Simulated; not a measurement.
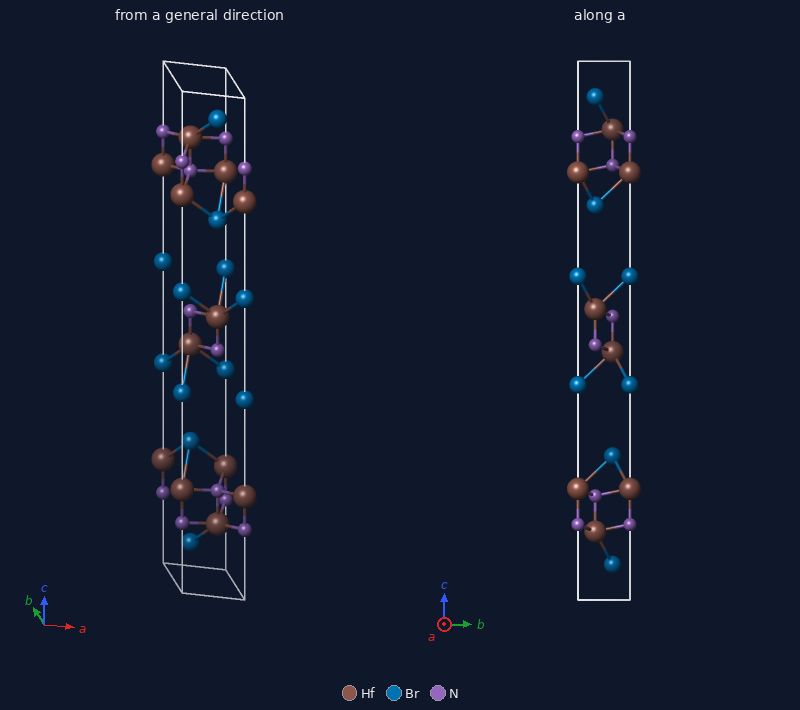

Crystal structure, ball-and-stick style, seen from a general direction and along the a axis. The edges of the conventional unit cell are marked.

Pairs joined by sticks: Br–Hf up to 3.65 Å, Hf–N up to 2.70 Å (cut-off distances).

Question: Formula?

Answer: HfBrN. The cell holds 6 Hf, 6 Br, 6 N, counting shared atoms by their share.

Question: What lattice type does the structure have?

Answer: Rhombohedral (trigonal R) lattice; the crystal system is trigonal.

Question: Space group?

Answer: R-3m (No. 166), with Hf on 6c, Br on 6c and N on 6c.

Question: Which atoms are bonded to N?

Answer: Four Hf in a distorted tetrahedral arrangement.

Question: How do the bonded atoms link up through the crystal?

Answer: The contacts within bonding distance build HfBrN layers parallel to (001).

Origin of the cell: a structure listed in the Materials Project. This is the structure after a relaxation with the program, DFT PBE, scalar-relativistic, plane waves, PAW.

Timing: the PBE cell relaxation behind this (6 atoms in its input) needed 2.1 min of wall time on one thread of Intel Xeon at 2.7 GHz, with a peak memory of 0.97 GiB. The host was shared, and the program was a development build.
